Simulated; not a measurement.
# Single-point calculation of SnP

The run: single-point calculation of SnP (I4mm, 2 atoms in the cell). Method and program: DFT, PBEsol, plane waves, PAW, spin-polarised.

The structure derives from an entry of the Crystallography Open Database. Figures and captions count atoms from 1; the log counts them from 0 in places.

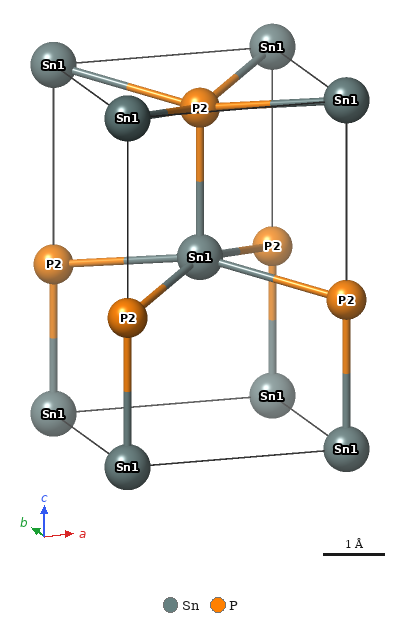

Fig. 1: The input geometry (ball-and-stick view of the cell 2 times as large as that of the calculation, set on its symmetry axes, seen slightly off an axis; atoms are numbered from 1 in the order of the input). An atom can appear more than once, as a periodic image. Near neighbours in the periodic cell (some may lie outside the picture): Sn has 5 P at 2.55 to 2.74 Å; P has 5 Sn at 2.55 to 2.74 Å.

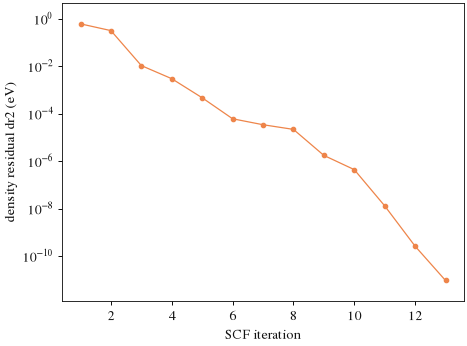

Fig. 2: Convergence of the self-consistent field: density residual dr2 against the SCF iteration. The residual falls at every step.

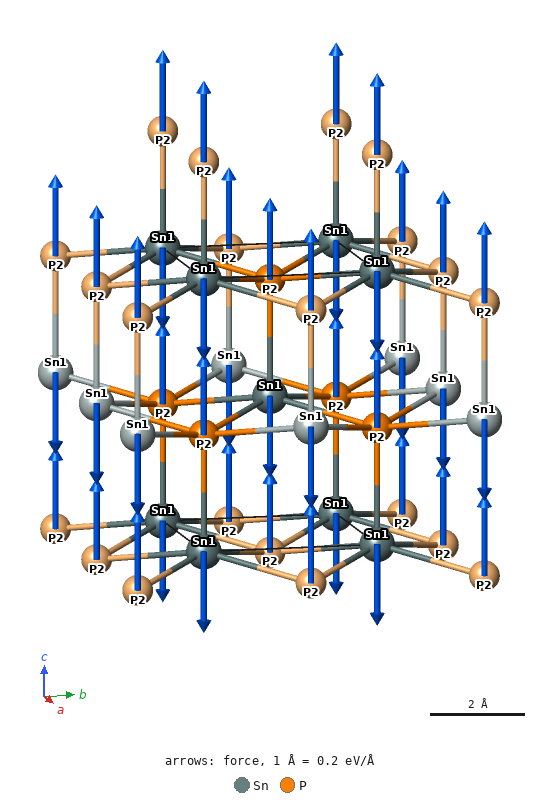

Fig. 3: Forces on the atoms as blue arrows (ball-and-stick view of the cell 2 times as large as that of the calculation, set on its symmetry axes, seen slightly off an axis; neighbours outside the cell are drawn fainter; atoms are numbered from 1 in the order of the input). The largest act on P2 (0.36 eV/Å); Sn1 (0.36 eV/Å). The geometry is not a stationary point of this energy.

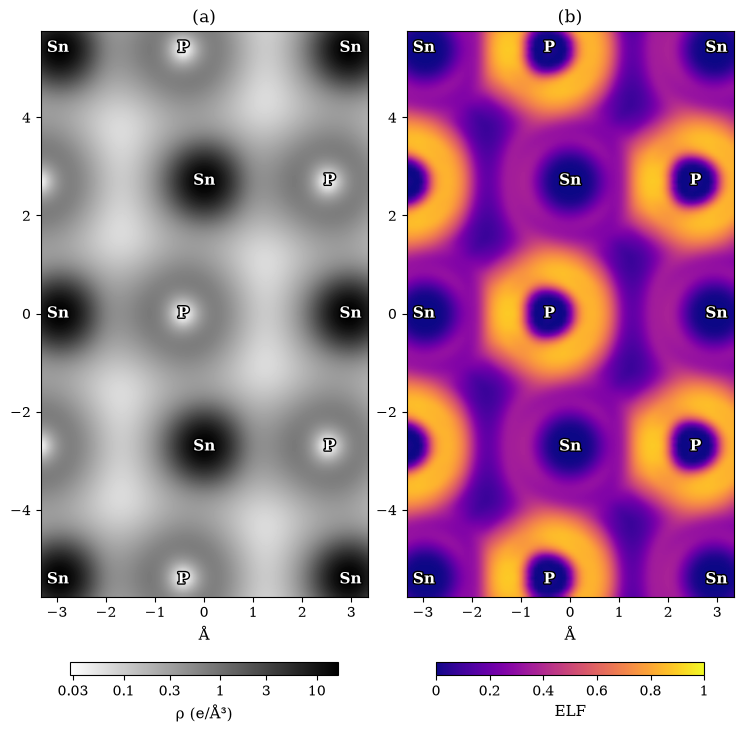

Fig. 4: (a) valence pseudo-density; (b) ELF on the (110) plane of the conventional cell. Sn–P (2.55 Å): ρ is about 0.48 e/Å³ halfway; the ELF is about 0.65 at the midpoint. Sn–P (2.74 Å): the density is about 0.34 e/Å³ at the midpoint; the ELF is about 0.55 at the midpoint. Away from the nuclei the density in this plane falls to 0.07 e/Å³ at its lowest. Core electrons are frozen (PAW), so the fields are smoothed inside the atomic spheres.

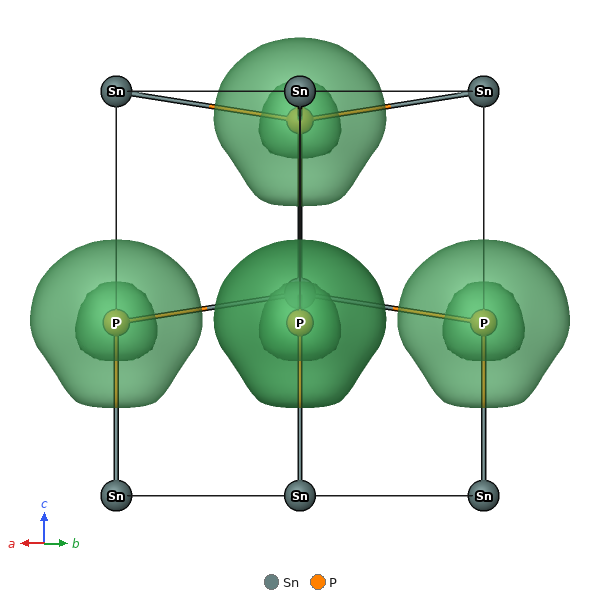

Fig. 5: Isosurface of the electron localisation function at 0.65 (green), seen along [110]. Core shells and regions of very low density are left out. Sticks mark near contacts. The outline is the cell set on symmetry axes. Values along the shortest contacts: Sn–P (2.55 Å): the ELF is about 0.65 at the midpoint. Sn–P (2.74 Å): the ELF is about 0.55 at the midpoint.

These pictures come from the run below.

Input
```yaml
crystal:
  lattice:
    - [-1.9155, 1.9155, 2.9815]
    - [1.9155, -1.9155, 2.9815]
    - [1.9155, 1.9155, -2.9815]
  atoms:
    - { symbol: Sn, position: [0.0, 0.0, 0.0], spin: 0.2 }
    - { symbol: P, position: [0.428, 0.428, 0.0], spin: 0.2 }
kpoints:
  mp_grid: { grid: [11, 11, 11] }
scf:
  occupations: { method: fermi_dirac, width: 0.05 }
hamiltonian:
  xc: pbesol
  pseudopotentials: { kind: paw }
output:
  forces: true
  stress: true
  eigenvalues: true
  populations: true
  write_density: true
  write_potential: true
  elf: true
  volumetric_format: npy
magnetization:
  spin_polarized: true
```

Run as:
```bash
dft run input.yaml --threads 1 --pin off --max-ram 2048MiB --backend cpu --events-out ev --progress --plain --runs-dir out
```

The program's output
```
Engine: dft, x86_64-unknown-linux-gnu
Pseudopotentials: kind: paw
Pseudopotential: Sn, paw, valence charge 14, recommended cutoff 420 eV (normal), Sn.paw
Pseudopotential: P, paw, valence charge 5, recommended cutoff 420 eV (normal), P.paw
Functional definition: PBEsol
  exchange = pbesol_x
  correlation = pbesol_c
Crystal: 2 atoms, lattice volume = 43.758 Å³
Basis set: ecut = 420 eV, 869 PW (Γ), exchange–correlation on 54×54×54 points (8 copies of the dense FFT grid, shifted against one another)
Bands: 14, of which v1, the nominal top of the filled ones, is band 10 counted from 1 (9 counted from 0)
Symmetry: 8 space group operations
Space group: I4mm (ITA 107), of the structure as read, at distance tolerance 3.5e-5 Å
Magnetic group: BNS 107.227 (UNI 887), of the structure as read, at distance tolerance 3.5e-5 Å
k-points: 126 of 1331 (time reversal used)
Non-local potential: Sn, projectors of the file, l = 0: 2, l = 1: 2, l = 2: 2, l = 3: 2
Non-local potential: P, projectors of the file, l = 0: 2, l = 1: 2, l = 2: 2
PAW form: soft (Blöchl's): semilocal exchange-correlation on the pseudo side does not see the compensation charge
PAW frozen core: Sn, regenerated for the run's functional, and the local potential with it (the file was generated under x = pbe(κ = 0.804, μ = 0.2195149727645171), c = pbe(β = 0.06672455060314922))
PAW frozen core: P, regenerated for the run's functional, and the local potential with it (the file was generated under x = pbe(κ = 0.804, μ = 0.2195149727645171), c = pbe(β = 0.06672455060314922))
PAW one-centre angular grid: Sn, 590 points (default); XC on 64 Gauss nodes
PAW one-centre angular grid: P, 110 points (default); XC on 64 Gauss nodes
Initial density: superposition of atomic densities (chi_scale 0.1, normalization cell)
Starting moments: Σ|m| = 0.4 μB on 2 of 2 sites
Initial wavefunctions: pseudopotential atomic-orbital guess
Functional: x = pbesol(κ = 0.804, μ = 0.12345679012345678), c = pbesol(β = 0.046)
SCF iter   1: F=—  HF=-6690.100729 eV  |F-HF|=—  |Δ(HF+E_count)|=         —  Δρ=1.76e-2 (↑1.69e-2 ↓1.76e-2)  dr2=6.09e-1  dr2_m=3.10e-2  M=0.030 μB ∫|m|=0.033 μB  β_m=0.30  ethr=3.10e-3  ⟨swp⟩=6.1  Hψ=22689  notcnv=0
preconditioner: auto → Kerker (q_TF=auto, 2.374 Å⁻¹)  [metal: Δε(μ)=0.017 eV  Ē_g=17.912 eV  σ=0.050 eV  W_gap=0.09  n_scr=14 (ndim 8)  ℏωp=24.5 eV  f_vac=0.000  D(μ)=0.48/eV (n_scr^D=0)]
spin=Collinear: Kerker preconditioning applied to the charge; magnetization (m = ρ↑ − ρ↓) channel mixes plain (no charge-response kernel on spin).
SCF iter   2: F=—  HF=-6690.011526 eV  |F-HF|=—  |Δ(HF+E_count)|=   8.92e-2  Δρ=1.31e-2 (↑1.24e-2 ↓1.31e-2)  dr2=3.16e-1  dr2_m=1.56e-2  M=0.021 μB ∫|m|=0.024 μB  β_m=0.30  ethr=3.10e-3  ⟨swp⟩=1.6  Hψ=5812  notcnv=0  defer=2
SCF iter   3: F=—  HF=-6689.934213 eV  |F-HF|=—  |Δ(HF+E_count)|=   7.73e-2  Δρ=5.87e-3 (↑4.76e-3 ↓5.87e-3)  dr2=1.06e-2  dr2_m=7.93e-3  M=0.013 μB ∫|m|=0.016 μB  β_m=0.30  ethr=1.66e-3  ⟨swp⟩=3.2  Hψ=6659  notcnv=0  defer=5
SCF iter   4: F=—  HF=-6689.930892 eV  |F-HF|=—  |Δ(HF+E_count)|=   3.32e-3  Δρ=3.51e-3 (↑3.45e-3 ↓3.51e-3)  dr2=2.97e-3  dr2_m=3.99e-3  M=0.009 μB ∫|m|=0.012 μB  β_m=0.30  ethr=5.55e-5  ⟨swp⟩=2.6  Hψ=7735  notcnv=0  defer=8
SCF iter   5: F=—  HF=-6689.931551 eV  |F-HF|=—  |Δ(HF+E_count)|=   6.59e-4  Δρ=2.62e-3 (↑2.62e-3 ↓1.99e-3)  dr2=4.66e-4  dr2_m=2.01e-3  M=0.007 μB ∫|m|=0.009 μB  β_m=0.30  ethr=1.56e-5  ⟨swp⟩=2.3  Hψ=5234  notcnv=0  defer=8
SCF iter   6: F=—  HF=-6689.932008 eV  |F-HF|=—  |Δ(HF+E_count)|=   4.57e-4  Δρ=1.67e-3 (↑1.53e-3 ↓1.67e-3)  dr2=6.08e-5  dr2_m=1.01e-3  M=0.005 μB ∫|m|=0.007 μB  β_m=0.30  ethr=2.46e-6  ⟨swp⟩=2.2  Hψ=5872  notcnv=0  defer=8
SCF iter   7: F=—  HF=-6689.932232 eV  |F-HF|=—  |Δ(HF+E_count)|=   2.24e-4  Δρ=1.20e-3 (↑1.08e-3 ↓1.20e-3)  dr2=3.41e-5  dr2_m=5.15e-4  M=0.003 μB ∫|m|=0.006 μB  β_m=0.30  ethr=3.20e-7  ⟨swp⟩=1.6  Hψ=3895  notcnv=0  defer=8
Mixer restart at iter 7: flushing history
spin-set hold released at iteration 7 (site moments contracting): the magnetisation degrees of freedom join the quasi-Newton model from the next iteration; the mixer history was flushed
SCF iter   8: F=—  HF=-6689.932355 eV  |F-HF|=—  |Δ(HF+E_count)|=   1.24e-4  Δρ=8.57e-4 (↑7.68e-4 ↓8.57e-4)  dr2=2.17e-5  dr2_m=2.62e-4  M=0.003 μB ∫|m|=0.004 μB  β_m=0.65  ethr=1.80e-7  ⟨swp⟩=1.1  Hψ=3548  notcnv=0  defer=8
SCF iter   9: F=—  HF=-6689.932500 eV  |F-HF|=—  |Δ(HF+E_count)|=   1.44e-4  Δρ=4.84e-5 (↑4.59e-5 ↓4.84e-5)  dr2=1.74e-6  dr2_m=6.32e-7  M=0.000 μB ∫|m|=0.001 μB  β_m=0.82  ethr=1.14e-7  ⟨swp⟩=2.5  Hψ=5667  notcnv=0  defer=8
SCF iter  10: F=—  HF=-6689.932501 eV  |F-HF|=—  |Δ(HF+E_count)|=   1.32e-6  Δρ=1.78e-5 (↑1.62e-5 ↓1.78e-5)  dr2=4.37e-7  dr2_m=5.40e-8  M=0.000 μB ∫|m|=0.000 μB  β_m=0.91  ethr=9.18e-9  ⟨swp⟩=2.1  Hψ=4306  notcnv=0  defer=8
SCF iter  11: F=—  HF=-6689.932501 eV  |F-HF|=—  |Δ(HF+E_count)|=   1.78e-7  Δρ=3.22e-6 (↑3.22e-6 ↓2.63e-6)  dr2=1.30e-8  dr2_m=1.53e-9  M=-0.000 μB ∫|m|=0.000 μB  β_m=0.96  ethr=5.26e-10  ⟨swp⟩=10.7  Hψ=30622  notcnv=0
SCF iter  12: F=—  HF=-6689.932501 eV  |F-HF|=—  |Δ(HF+E_count)|=   3.68e-9  Δρ=6.49e-7 (↑6.49e-7 ↓4.96e-7)  dr2=2.59e-10  dr2_m=8.64e-11  M=0.000 μB ∫|m|=0.000 μB  β_m=0.97  ethr=6.84e-11  ⟨swp⟩=7.5  Hψ=16352  notcnv=0
SCF iter  13: F=-6689.932501 eV  HF=-6689.932501 eV  |F-HF|=4.55e-12  |Δ(HF+E_count)|=  1.61e-10  Δρ=1.48e-7 (↑1.27e-7 ↓1.48e-7)  dr2=9.30e-12  dr2_m=4.97e-12  M=0.000 μB ∫|m|=0.000 μB  ethr=1.36e-12  ⟨swp⟩=7.0  Hψ=15844  notcnv=0
SCF 1 converged in 13 iterations: F = -6689.932501 eV  dr2 = 9.30e-12
  greatest PAW one-centre occupation: 0.992 electrons in one spin orbital (limit 2), on the Sn atom at site 0 (counted from 0), in its partial waves of l = 2
WARN: the starting moments were not kept: the SCF closed with an absolute magnetisation of 3.1e-6 μB, where they sum to 0.4 μB in size (2 sites). That is at most 0.1 of that sum. Measured as dr2_m measures the in/out step, that magnetisation stands 8.9e-13 eV from none, at or under the dr2_threshold of 1.0e-7 eV: it is no larger than a step whose dr2_m would equal this threshold. The system may hold no moment; this SCF shows only that its start led to no more than that. To try another start: raise the starting moments (crystal.atoms[].spin, magnetization.per_species, magnetization.initial_magnetization, or on a non-collinear deck that types none of these the spinor_matrix: blocks that start its atoms; where the total moment is fixed, keep their sum and leave initial_magnetization as it is; typed ones take the place of any that the run laid by itself, positive ones on a crystal's lanthanoids without a Hubbard term where scf.initial_density.shell_occupations: [] is typed) or, if the notice of its spin-set hold's release reads "site moments contracting" or "site moments show no strong build", lengthen the hold (scf.mixing.spin_hold: { on: { confirm: 4 } }). Each may lead to a state that holds a moment. A second SCF, from the converged charge density, with the starting moments and any scf.initial_density.shell_occupations laid on it anew, would have followed, and was not run: the deck does not ask for one (magnetization.retry_lost_moments is false, the default). To let it run, set magnetization.retry_lost_moments: true and run the deck again, where that key's refused combinations let it; where memory then withholds it, that run's warning says so.
SCF converged after 13 iterations
Magnetization: 0.0000 μB (9.5000 up, 9.5000 down)
Absolute magnetization: 0.0000 μB (∫|ρ↑−ρ↓|, with the PAW one-centre terms)
Spin contamination: 0.0000 ħ² per cell (⟨S²⟩ above its minimum at these occupations)
Per-site moments (μB) at R_I (Å): [(4.6003315793184396e-7, 1.05276765), (-1.1032310497929367e-6, 1.05276765)]
Free energy (F): -6689.932501 eV
Harris-Foulkes:  -6689.932501 eV  (|F-HF|=4.55e-12)
Internal energy: -6689.929293 eV  (E = F + TS)
E sigma→0 (E₀):  -6689.930897 eV
Entropy (-TS):   -0.003209 eV (-1.604 meV/atom)
Fermi energy:    9.958373 eV
--- Per-component energies (eV) ---
  E_band       = -75.295871
  E_kinetic    = 257.142322
  E_local      = -981.998907  (includes V_loc(G=0)·N_el)
  E_nonlocal   = 3.914729
  E_hartree    = 583.494540
  E_xc         = -440.197806
  E_vxc        = -157.639290  (∫ρ·V_xc dr)
  E_paw        = -4620.133739  (= ΣΔE_a)
  E_vpaw       = -363.703910  (= ΣTr[D̂ρ^β])
  E_aug_tail   = 0.000003  (compensation charges beyond the density's cutoff)
  E_ewald      = -1492.481370
  E_core_change = 0.330936  (= ΣΔE_core)
  E_smearing   = -0.003209  (= −TS)
  E_closure    = 0.000000  (closes the sum)
  Σ components = -6689.932501   (vs F -6689.932501, Δ=0.00e0)
--- Forces (eV/Å), atoms counted from 1 ---
  atom   1  Sn    -0.00000000    -0.00000000    -0.35645847
  atom   2  P      0.00000000    -0.00000000     0.35645871
  max |Σ_I F_I| component: 2.45e-7 eV/Å
--- Stress (GPa, compression-positive) ---
       -1.262803      -0.000000      -0.000000
       -0.000000      -1.262803       0.000000
       -0.000000       0.000000       2.394462
  P = ⅓ Tr σ = -0.0437 GPa (-0.437 kbar)
--- Band table (eV; the first three rows and the last of 252) ---
  k-point 0 ↑: bands = ["-11.5603", "-11.5486", "-11.5394", "-11.5242", "-11.5242", "-3.2896", "8.1045", "8.4905", "8.4905", "8.8253", "14.0897", "14.5205", "14.5205", "15.1725"]
  k-point 1 ↑: bands = ["-11.5589", "-11.5436", "-11.5425", "-11.5258", "-11.5217", "-3.1384", "6.7268", "8.2041", "8.5533", "10.1211", "13.7254", "14.0484", "14.5059", "15.5806"]
  k-point 2 ↑: bands = ["-11.5604", "-11.5468", "-11.5319", "-11.5286", "-11.5149", "-2.6884", "5.4941", "7.5518", "7.8952", "11.1193", "12.9082", "13.2407", "14.3905", "16.2958"]
  k-point 125 ↓: bands = ["-11.6005", "-11.5586", "-11.5295", "-11.4895", "-11.4882", "-0.6979", "2.6510", "5.5855", "6.8001", "7.6660", "12.9426", "17.2266", "17.6784", "17.8303"]
--- Löwdin populations: 2 sites ---
  site symbol       q [e]    m [muB]
     0     Sn     13.6657     0.0000
     1      P      5.2557    -0.0000
  spilling = 0.004134 (of n_electrons = 19.000000)
```

File populations.tsv
```
# site	symbol	l	j	q_up	q_dn
# orbitals = lowdin
# n_electrons = 19.000000
# spilling = 0.004134
0	Sn	0_5S	-	0.764242	0.764242
0	Sn	1_5P	-	1.072125	1.072123
0	Sn	2_4D	-	4.996491	4.996491
1	P	0_3S	-	0.792152	0.792152
1	P	1_3P	-	1.835716	1.835718
```

File v_z.tsv
```
# z_ang	v_es[eV]	v_tot_up[eV]	v_tot_dn[eV]
# format = dft-planar-average/11
# xc	pbesol
# density_cutoff_ev	1680
# datasets	Sn=:simpson_from_first_knot:soft:shift=-491537	P=:simpson_from_first_knot:soft:shift=-560312
# lattice	-1.915500000	1.915500000	2.981500000
# lattice	1.915500000	-1.915500000	2.981500000
# lattice	1.915500000	1.915500000	-2.981500000
# sites	2
# site	50	0.000000000	0.000000000	0.000000000
# site	15	0.000000000	0.000000000	2.552164000
0.000000	1.438293e0	-1.227683e1	-1.227683e1
0.149198	1.472081e0	-1.213005e1	-1.213004e1
0.298396	1.606379e0	-1.167041e1	-1.167041e1
0.447595	1.923478e0	-1.085572e1	-1.085571e1
0.596793	2.511392e0	-9.657119e0	-9.657118e0
0.745991	3.416609e0	-8.087655e0	-8.087653e0
0.895189	4.612261e0	-6.218095e0	-6.218092e0
1.044388	5.997565e0	-4.183485e0	-4.183482e0
1.193586	7.425775e0	-2.166892e0	-2.166888e0
1.342784	8.749241e0	-3.466540e-1	-3.466495e-1
1.491982	9.853139e0	1.147678e0	1.147683e0
1.641181	1.066443e1	2.238093e0	2.238099e0
1.790379	1.116422e1	2.907390e0	2.907397e0
1.939577	1.139811e1	3.216416e0	3.216424e0
2.088775	1.139811e1	3.216416e0	3.216424e0
2.237974	1.116422e1	2.907390e0	2.907397e0
2.387172	1.066443e1	2.238093e0	2.238099e0
2.536370	9.853139e0	1.147678e0	1.147683e0
2.685568	8.749241e0	-3.466540e-1	-3.466495e-1
2.834766	7.425775e0	-2.166892e0	-2.166888e0
2.983965	5.997565e0	-4.183485e0	-4.183482e0
3.133163	4.612261e0	-6.218095e0	-6.218092e0
3.282361	3.416609e0	-8.087655e0	-8.087653e0
3.431559	2.511392e0	-9.657119e0	-9.657118e0
3.580758	1.923478e0	-1.085572e1	-1.085571e1
3.729956	1.606379e0	-1.167041e1	-1.167041e1
3.879154	1.472081e0	-1.213005e1	-1.213004e1
```

Results in brief

```tsv
quantity	value
outcome	converged
space group (tolerance 0.01 Å)	I4mm (107)
electrons treated	19
free energy	−6689.9325 eV
Fermi energy	9.958 eV
net moment of the cell	0.00 μB
integrated absolute moment	0.00 μB
pressure	−0.04 GPa
largest force (length of the vector)	0.356 eV/Å
hardware	1 thread of Intel Xeon (Granite Rapids), 32 GiB of memory available, shared host
wall time	14 s
peak memory	0.47 GiB
```

Settings chosen away from the usual ones: magnetization = {"spin_polarized": true}. Warnings of the run: some starting moments were not kept.
